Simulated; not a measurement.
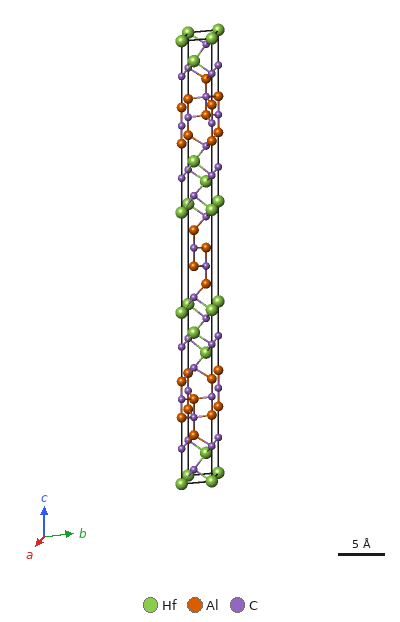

Fig. 1: The input geometry (ball-and-stick view of the cell 3 times as large as that of the calculation, set on its symmetry axes, seen slightly off an axis).

**Run report: Hf₃Al₄C₆, single-point calculation**

The run: single-point calculation of Hf₃Al₄C₆ (13 atoms in the cell). Method and program: DFT PBE, scalar-relativistic, plane waves, PAW, no spin polarisation.

The structure derives from a Materials Project entry. It belongs to a series of runs on one base structure; here: a random strain, with a shift of the atoms where the space group lets them move.

What the program printed
```
basis.fft_grid_basis auto: the FFT boxes are laid along the combinations [[1, -1, 0], [0, 1, 0], [0, -1, 1]] of the cell's own vectors, 3.462, 16.833 and 3.462 Å long. The dense box has 24×120×24 points. Along the cell's own vectors, as sized, it would have 120×120×120, 25.00 times as many. Of the 12 symmetry operations that the crystal satisfies within crystal.symmetry.tolerance (time reversal apart; of a slab, those that keep its plane) the dense box along the cell's own vectors carries 12, and the one as laid loses 8 of those. basis.fft_grid_basis: typed keeps the cell's own vectors: state it where this run's energies or levels are differenced outside the engine with another run's, or held beside a run that keeps those vectors. Those combinations have planes normal to reciprocal vector 3, as the cell's own vectors have. Each planar average written beside output.write_density, output.write_potential has a row for each plane of the box: 24. The volumetric files lie along those combinations, not along the cell's own vectors: a cube or XSF file states them, and fields.json those of NumPy files.
Engine: dft, x86_64-unknown-linux-gnu
Pseudopotentials: kind: paw
Pseudopotential: Hf, paw, valence charge 26, recommended cutoff 420 eV (normal), Hf.paw
Pseudopotential: Al, paw, valence charge 3, recommended cutoff 420 eV (normal), Al.paw
Pseudopotential: C, paw, valence charge 4, recommended cutoff 420 eV (normal), C.paw
Functional definition: PBE
  parameter kappa = 0.804
  parameter beta = 0.06672455060314922
  exchange = pbe_x(kappa = kappa, mu = beta*pi^2/3)
  correlation = pbe_c(beta = beta)
Crystal: 13 atoms, lattice volume = 173.525 Å³
Basis set: ecut = 420 eV, 3409 PW (Γ), FFT grids on a1−a2, a2, −a2+a3, exchange–correlation on 48×240×48 points (8 copies of the dense FFT grid, shifted against one another)
Bands: 70, of which v1, the nominal top of the filled ones, is band 57 counted from 1 (56 counted from 0)
Symmetry: 12 space group operations
Space group: R-3m (ITA 166), of the structure as read, at distance tolerance 5.6e-5 Å
k-points: 189 of 1728
Non-local potential: Hf, projectors of the file, l = 0: 3, l = 1: 2, l = 2: 2, l = 3: 3
Non-local potential: Al, projectors of the file, l = 0: 2, l = 1: 2, l = 2: 1
Non-local potential: C, projectors of the file, l = 0: 2, l = 1: 2, l = 2: 1
PAW form: soft (Blöchl's): semilocal exchange-correlation on the pseudo side does not see the compensation charge
PAW one-centre angular grid: Hf, 590 points (default); XC on 64 Gauss nodes
PAW one-centre angular grid: Al, 110 points (default); XC on 64 Gauss nodes
PAW one-centre angular grid: C, 110 points (default); XC on 64 Gauss nodes
Initial density: superposition of atomic densities (neutral atoms: chi_scale 0, normalization atom), corrected by the library's trained network
Initial wavefunctions: pseudopotential atomic-orbital guess
Functional: x = pbe(κ = 0.804, μ = 0.2195149727645171), c = pbe(β = 0.06672455060314922)
SCF iter   1: F=—  HF=-50824.227649 eV  |F-HF|=—  |Δ(HF+E_count)|=         —  Δρ=3.53e-3  dr2=3.18e-1  ethr=1.77e-3  ⟨swp⟩=5.8  Hψ=50373  notcnv=0  defer=74
preconditioner: auto → Kerker (q_TF=auto, 2.544 Å⁻¹)  [metal: Δε(μ)=0.033 eV  Ē_g=11.449 eV  σ=0.100 eV  W_gap=0.19  n_scr=60 (ndim 8)  ℏωp=26.7 eV  f_vac=0.000  D(μ)=1.28/eV (n_scr^D=6)]
SCF iter   2: F=—  HF=-50824.215100 eV  |F-HF|=—  |Δ(HF+E_count)|=   1.25e-2  Δρ=2.17e-3  dr2=1.90e-1  ethr=2.79e-4  ⟨swp⟩=1.0  Hψ=15309  notcnv=0  defer=97
SCF iter   3: F=—  HF=-50824.201816 eV  |F-HF|=—  |Δ(HF+E_count)|=   1.33e-2  Δρ=8.98e-4  dr2=3.82e-2  ethr=1.66e-4  ⟨swp⟩=1.6  Hψ=12800  notcnv=0  defer=97
SCF iter   4: F=—  HF=-50824.199068 eV  |F-HF|=—  |Δ(HF+E_count)|=   2.75e-3  Δρ=8.47e-4  dr2=1.09e-2  ethr=3.35e-5  ⟨swp⟩=2.0  Hψ=16604  notcnv=0  defer=97
SCF iter   5: F=—  HF=-50824.197904 eV  |F-HF|=—  |Δ(HF+E_count)|=   1.16e-3  Δρ=4.15e-4  dr2=4.86e-3  ethr=9.56e-6  ⟨swp⟩=2.0  Hψ=13285  notcnv=0  defer=97
SCF iter   6: F=—  HF=-50824.197522 eV  |F-HF|=—  |Δ(HF+E_count)|=   3.82e-4  Δρ=2.49e-4  dr2=2.08e-3  ethr=4.27e-6  ⟨swp⟩=2.0  Hψ=14935  notcnv=0  defer=97
SCF iter   7: F=—  HF=-50824.197365 eV  |F-HF|=—  |Δ(HF+E_count)|=   1.57e-4  Δρ=2.14e-4  dr2=1.15e-3  ethr=1.82e-6  ⟨swp⟩=2.0  Hψ=14474  notcnv=0  defer=97
SCF iter   8: F=—  HF=-50824.197135 eV  |F-HF|=—  |Δ(HF+E_count)|=   2.30e-4  Δρ=1.29e-4  dr2=2.00e-4  ethr=1.01e-6  ⟨swp⟩=2.0  Hψ=22149  notcnv=0  defer=97
SCF iter   9: F=—  HF=-50824.197114 eV  |F-HF|=—  |Δ(HF+E_count)|=   2.14e-5  Δρ=8.16e-5  dr2=3.87e-5  ethr=1.76e-7  ⟨swp⟩=2.0  Hψ=22372  notcnv=0  defer=168
SCF iter  10: F=—  HF=-50824.197199 eV  |F-HF|=—  |Δ(HF+E_count)|=   8.54e-5  Δρ=3.57e-5  dr2=4.14e-6  ethr=3.39e-8  ⟨swp⟩=2.0  Hψ=23538  notcnv=0  defer=1390
SCF iter  11: F=—  HF=-50824.197198 eV  |F-HF|=—  |Δ(HF+E_count)|=   5.15e-7  Δρ=1.15e-5  dr2=3.73e-7  ethr=3.63e-9  ⟨swp⟩=2.0  Hψ=17749  notcnv=0  defer=1390
SCF iter  12: F=-50824.197198 eV  HF=-50824.197199 eV  |F-HF|=5.13e-8  |Δ(HF+E_count)|=   9.31e-8  Δρ=4.23e-6  dr2=6.98e-8  ethr=8.77e-11  ⟨swp⟩=13.5  Hψ=94546  notcnv=0
SCF 1 converged in 12 iterations: F = -50824.197198 eV  dr2 = 6.98e-8
  greatest PAW one-centre occupation: 0.998 electrons in one spin orbital (limit 2), on the Hf atom at site 2 (counted from 0), in its partial waves of l = 0
```

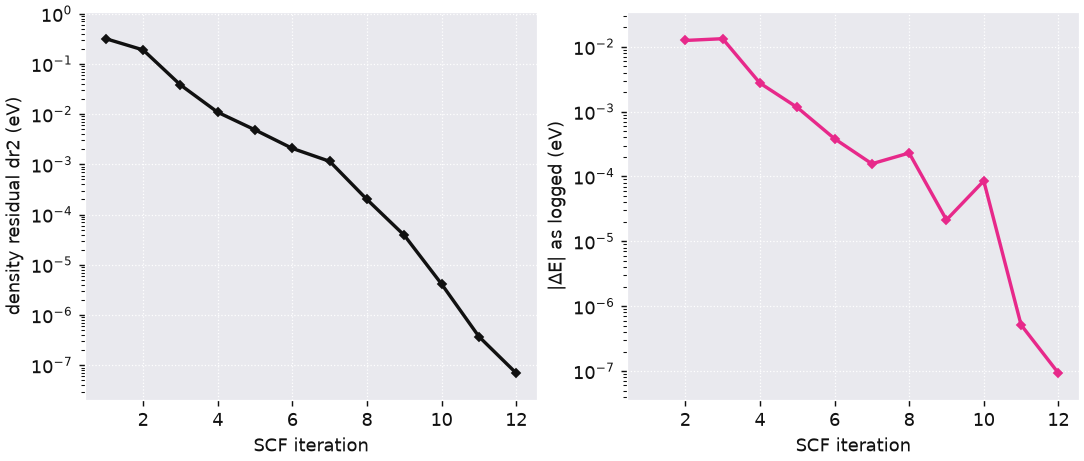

Fig. 2: Convergence of the self-consistent field: density residual dr2 and size of the energy change against the SCF iteration. The residual falls at every step.

```
SCF converged after 12 iterations
Free energy (F): -50824.197198 eV
Harris-Foulkes:  -50824.197199 eV  (|F-HF|=5.13e-8)
Internal energy: -50824.191245 eV  (E = F + TS)
E sigma→0 (E₀):  -50824.194222 eV
Entropy (-TS):   -0.005953 eV (-0.458 meV/atom)
Fermi energy:    12.597128 eV
--- Per-component energies (eV) ---
  E_band       = -219.461834
  E_kinetic    = 1869.031909
  E_local      = -48850.873000  (includes V_loc(G=0)·N_el)
  E_nonlocal   = -3536.498329
  E_hartree    = 23669.259127
  E_xc         = -1342.680208
  E_vxc        = -1265.953496  (∫ρ·V_xc dr)
  E_paw        = -23240.752632  (= ΣΔE_a)
  E_vpaw       = 4226.280772  (= ΣTr[D̂ρ^β])
  E_aug_tail   = 0.000026  (compensation charges beyond the density's cutoff)
  E_ewald      = 608.321862
  E_smearing   = -0.005953  (= −TS)
  E_closure    = 0.000000  (closes the sum)
  Σ components = -50824.197198   (vs F -50824.197198, Δ=0.00e0)
--- Forces (eV/Å), atoms counted from 1 ---
  atom   1  Hf     0.00000000    -0.00000000     0.48927343
  atom   2  Hf    -0.00000000     0.00000000    -0.48927343
  atom   3  Hf     0.00000000     0.00000000     0.00000000
  atom   4  Al     0.00000000    -0.00000000     0.80195175
  atom   5  Al    -0.00000000    -0.00000000     1.12453696
  atom   6  Al    -0.00000000     0.00000000    -0.80195175
  atom   7  Al     0.00000000     0.00000000    -1.12453696
  atom   8  C      0.00000000     0.00000000    -2.17430498
  atom   9  C     -0.00000000    -0.00000000     0.70767803
  atom  10  C      0.00000000    -0.00000000     1.08945134
  atom  11  C     -0.00000000    -0.00000000     2.17430498
  atom  12  C     -0.00000000     0.00000000    -1.08945134
  atom  13  C      0.00000000     0.00000000    -0.70767803
  max |Σ_I F_I| component: 4.04e-28 eV/Å
--- Stress (GPa, compression-positive) ---
      -16.330970       0.000000      -0.000000
        0.000000     -16.330970      -0.000000
       -0.000000      -0.000000     -11.457611
  P = ⅓ Tr σ = -14.7065 GPa (-147.065 kbar)
--- Band table (eV; the first three rows and the last of 189) ---
  k-point 0: bands = ["-49.5474", "-49.5473", "-48.7457", "-18.2967", "-18.2593", "-18.0463", "-18.0463", "-18.0457", "-18.0457", "-17.4872", "-17.3037", "-17.3037", "-0.6292", "0.3660", "0.4012", "0.4736", "0.4742", "0.4969", "0.4969", "0.4971", "0.4971", "0.5042", "0.5042", "0.5042", "0.5042", "0.5121", "0.5301", "0.5301", "0.5905", "1.2200", "1.2840", "1.2988", "1.2988", "1.3132", "1.3132", "1.3429", "1.6686", "1.7173", "3.5044", "5.9131", "7.6685", "7.6896", "9.5575", "9.5575", "10.2987", "10.3880", "10.3880", "10.4233", "11.1003", "11.1003", "11.2781", "11.2781", "12.1001", "12.1001", "12.8453", "12.9922", "12.9922", "13.8833", "13.8833", "14.3631", "14.6362", "14.6362", "14.7568", "15.7449", "15.9101", "16.1395", "16.3206", "16.3206", "16.6379", "16.6379"]
  k-point 1: bands = ["-49.5466", "-49.5465", "-48.7448", "-18.2911", "-18.2566", "-18.0666", "-18.0657", "-18.0510", "-18.0501", "-17.4844", "-17.3251", "-17.3085", "-0.5426", "0.3972", "0.4282", "0.4751", "0.4755", "0.4892", "0.4942", "0.4980", "0.4982", "0.5014", "0.5024", "0.5040", "0.5040", "0.5279", "0.5279", "0.6106", "0.6589", "1.2257", "1.2852", "1.2949", "1.3002", "1.3118", "1.3129", "1.3405", "1.7303", "1.7982", "3.4761", "6.0123", "7.6408", "7.7800", "9.5641", "9.6204", "9.8023", "10.1489", "10.4005", "10.5830", "10.8077", "10.9895", "11.0802", "11.2062", "11.7706", "12.0632", "12.1617", "12.5350", "12.8941", "13.8690", "14.2821", "14.4995", "14.6684", "14.8318", "14.9047", "15.7539", "15.9728", "16.2010", "16.3398", "16.4087", "16.7615", "17.0254"]
  k-point 2: bands = ["-49.5443", "-49.5442", "-48.7424", "-18.2759", "-18.2494", "-18.1226", "-18.1186", "-18.0636", "-18.0624", "-17.4776", "-17.3826", "-17.3217", "-0.2882", "0.4400", "0.4527", "0.4787", "0.4787", "0.4870", "0.4905", "0.4981", "0.4988", "0.5006", "0.5007", "0.5037", "0.5037", "0.5223", "0.5223", "0.8738", "0.9373", "1.2407", "1.2885", "1.2929", "1.3041", "1.3089", "1.3120", "1.3340", "1.9277", "1.9980", "3.3924", "6.2762", "7.6323", "7.9916", "9.1429", "9.2817", "9.5324", "9.7755", "9.9968", "10.3891", "10.4770", "10.7342", "10.8587", "11.0033", "11.0091", "11.4011", "11.8977", "12.0448", "12.3918", "13.4819", "14.2442", "14.6172", "15.0888", "15.3109", "15.4876", "15.8139", "16.1004", "16.4143", "16.4278", "16.8980", "17.1938", "17.2012"]
  k-point 188: bands = ["-49.5474", "-49.5473", "-48.7457", "-18.2967", "-18.2593", "-18.0463", "-18.0463", "-18.0457", "-18.0457", "-17.4872", "-17.3037", "-17.3037", "-0.6266", "0.2792", "0.4239", "0.4727", "0.4743", "0.4781", "0.4969", "0.4969", "0.4971", "0.4971", "0.5042", "0.5042", "0.5042", "0.5042", "0.5301", "0.5301", "0.8084", "1.2370", "1.2549", "1.2840", "1.2988", "1.2988", "1.3132", "1.3132", "1.3429", "2.0431", "3.4210", "6.1625", "6.8567", "8.8177", "9.1596", "9.5577", "9.5577", "10.3854", "10.3854", "11.1678", "11.1678", "11.2033", "11.2033", "11.2373", "12.1162", "12.1162", "12.5427", "12.9858", "12.9858", "13.8834", "13.8834", "14.5830", "14.5973", "14.6350", "14.6350", "15.7042", "16.0419", "16.3253", "16.3253", "16.5182", "16.5445", "16.6409"]
--- Löwdin populations: 13 sites ---
  site symbol       q [e]
     0     Hf     25.1046
     1     Hf     25.1046
     2     Hf     25.2021
     3     Al      2.2511
     4     Al      2.0903
     5     Al      2.2511
     6     Al      2.0903
     7      C      4.7686
     8      C      5.1369
     9      C      4.8665
    10      C      4.7686
    11      C      4.8665
    12      C      5.1369
  spilling = 0.003173 (of n_electrons = 114.000000)
```

File populations.tsv
```
# site	symbol	l	j	q
# orbitals = lowdin
# n_electrons = 114.000000
# spilling = 0.003173
0	Hf	0_5S	-	1.954978
0	Hf	0_6S	-	0.462596
0	Hf	1_5P	-	5.985441
0	Hf	2_5D	-	2.707698
0	Hf	3_4F	-	13.993897
1	Hf	0_5S	-	1.954978
1	Hf	0_6S	-	0.462596
1	Hf	1_5P	-	5.985441
1	Hf	2_5D	-	2.707698
1	Hf	3_4F	-	13.993897
2	Hf	0_5S	-	1.955220
2	Hf	0_6S	-	0.477805
2	Hf	1_5P	-	5.983025
2	Hf	2_5D	-	2.794898
2	Hf	3_4F	-	13.991183
3	Al	0_3S	-	0.677226
3	Al	1_3P	-	1.573847
4	Al	0_3S	-	0.580072
4	Al	1_3P	-	1.510270
5	Al	0_3S	-	0.677226
5	Al	1_3P	-	1.573847
6	Al	0_3S	-	0.580072
6	Al	1_3P	-	1.510270
7	C	0_2S	-	1.331369
7	C	1_2P	-	3.437256
8	C	0_2S	-	1.202845
8	C	1_2P	-	3.934055
9	C	0_2S	-	1.284080
9	C	1_2P	-	3.582462
10	C	0_2S	-	1.331369
10	C	1_2P	-	3.437256
11	C	0_2S	-	1.284080
11	C	1_2P	-	3.582462
12	C	0_2S	-	1.202845
12	C	1_2P	-	3.934055
```

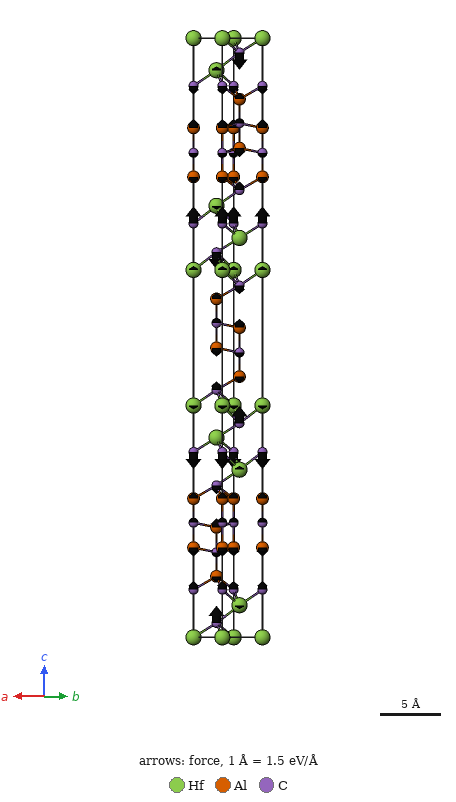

Fig. 3: Forces on the atoms as black arrows (ball-and-stick view of the cell 3 times as large as that of the calculation, set on its symmetry axes, seen at an oblique angle). The largest act on C8, C11 (2.17 eV/Å); Al5, Al7 (1.12 eV/Å); C10, C12 (1.09 eV/Å); Al4, Al6 (0.80 eV/Å), among others. Atoms are counted from 1 in the order of the input and aren't labelled in the picture. The geometry is not a stationary point of this energy.

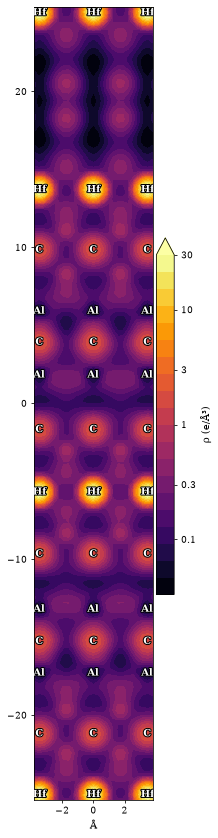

Fig. 4: Valence electron density on the (100) plane of the conventional cell. Atoms in the plane: Hf, Al and C. Al–C (2.01 Å): the density is about 0.57 e/Å³ at the midpoint. Al–C (2.08 Å): the density is about 0.49 e/Å³ at the midpoint. Away from the nuclei the density in this plane falls to 0.03 e/Å³ at its lowest. In a PAW calculation such maps are meaningful between the atoms, not at the nuclei.

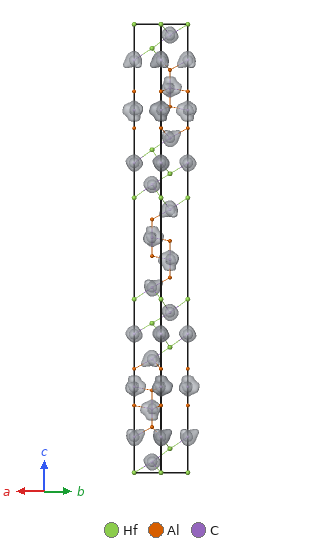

Fig. 5: Isosurface of the electron localisation function at 0.75 (grey), seen along [110]. Only the valence region is drawn (cores and ρ < 0.01 e/Å³ removed). Sticks mark near contacts. The outline is the cell set on symmetry axes. Profiles from the grid: Al–C (2.01 Å): the ELF is about 0.85 at the midpoint. Hf–C (2.33 Å): the ELF is about 0.25 at the midpoint (a polar contact without a shared pair, in a metal).

The run was set up as follows.

Input
```yaml
crystal:
  lattice:
    - [1.7312134344, 0.9995165423, 16.7135905984]
    - [-1.7312134344, 0.9995165423, 16.7135905984]
    - [0.0, -1.9990330847, 16.7135905984]
  atoms:
    - { symbol: Hf, position: [0.613127047, 0.613127047, 0.613127047] }
    - { symbol: Hf, position: [0.386872953, 0.386872953, 0.386872953] }
    - { symbol: Hf, position: [0.0, 0.0, 0.0] }
    - { symbol: Al, position: [0.2314595204, 0.2314595204, 0.2314595204] }
    - { symbol: Al, position: [0.8502187217, 0.8502187217, 0.8502187217] }
    - { symbol: Al, position: [0.7685404796, 0.7685404796, 0.7685404796] }
    - { symbol: Al, position: [0.1497812783, 0.1497812783, 0.1497812783] }
    - { symbol: C, position: [0.309408386, 0.309408386, 0.309408386] }
    - { symbol: C, position: [0.1913391099, 0.1913391099, 0.1913391099] }
    - { symbol: C, position: [0.0796132088, 0.0796132088, 0.0796132088] }
    - { symbol: C, position: [0.690591614, 0.690591614, 0.690591614] }
    - { symbol: C, position: [0.9203867912, 0.9203867912, 0.9203867912] }
    - { symbol: C, position: [0.8086608901, 0.8086608901, 0.8086608901] }
basis:
  ecutwfc: 420
kpoints:
  mp_grid: { grid: [12, 12, 12] }
hamiltonian:
  xc: pbe
scf:
  occupations: { method: gaussian, width: 0.1 }
output:
  forces: true
  stress: true
  eigenvalues: true
  populations: true
  write_density: true
  write_potential: true
  elf: true
  volumetric_format: npy
```

Launched with:
```bash
dft run input.yaml --threads 2 --pin off --max-ram 3584MiB --backend cpu --events-out ev --progress --plain --runs-dir out
```

Results in brief

| quantity | value |
| --- | --- |
| outcome | converged |
| space group (tolerance 0.01 Å) | R-3m (166) |
| electrons treated | 114 |
| free energy | −50824.1972 eV |
| Fermi energy | 12.597 eV |
| gap on the k-point mesh | none (metallic) |
| pressure | −14.71 GPa |
| largest force (length of the vector) | 2.174 eV/Å |
| hardware | 2 threads of AMD EPYC (Zen 3), 192 GiB of memory available, shared host |
| wall time | 80 s (CPU time 2.7 min) |
| peak memory | 1.6 GiB |

Notes

Spin–orbit coupling is left out, which matters for Hf. The cell is under a tension of 14.7 GPa at this level, so it is not at its volume of zero pressure.
